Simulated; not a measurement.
```
CELL_PARAMETERS angstrom
4.40985 0.00000 0.00000
0.00000 4.40985 0.00000
0.00000 0.00000 2.91701
ATOMIC_POSITIONS crystal
Mn 0.00000 0.00000 0.00000
Mn 0.50000 0.50000 0.50000
O 0.30579 0.30579 0.00000
O 0.19421 0.80579 0.50000
O 0.69421 0.69421 0.00000
O 0.80579 0.19421 0.50000
```

Space group P4₂/mnm; Hubbard U of 3.9 eV on Mn d only; spin-polarised.

Computed with DFT r2SCAN+U, scalar-relativistic, plane waves, PAW.

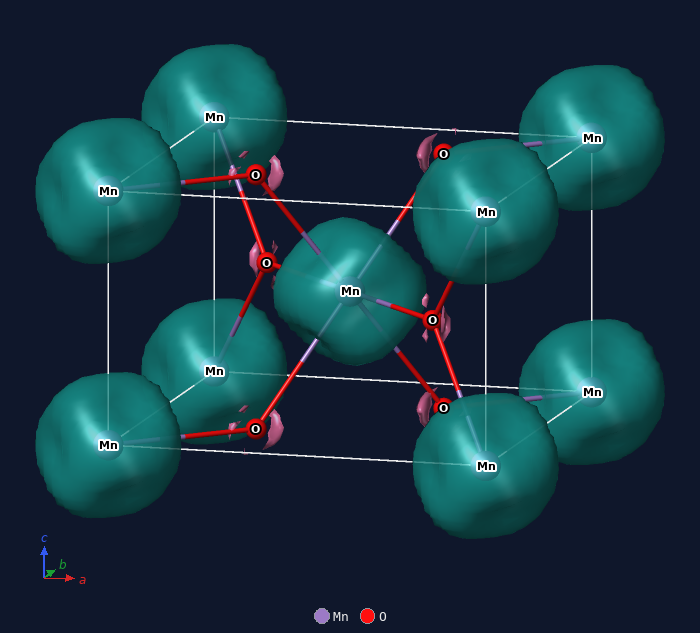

MnO2. Isosurfaces of the magnetisation density (up minus down) at +0.3 (teal) and −0.3 e/Å³ (pink), seen slightly off an axis. Sticks mark near contacts.

Describe the spin distribution.

Answer. The largest spin moments sit on Mn: +2.8 μB (×2) in one cell of 6 atoms, with smaller moments on other sites: O (up to −0.11 μB): parallel main moments (a ferromagnetic arrangement) in this solution. The cell of the calculation (6 atoms) carries 6.0 μB of net spin moment.

Time and hardware: a run of the r2SCAN+U cell relaxation behind this (6 atoms in its input) took 7.3 min on one thread of Arm Neoverse V2, with a peak memory of 0.97 GiB. The host was shared with other jobs. The program was a development build.
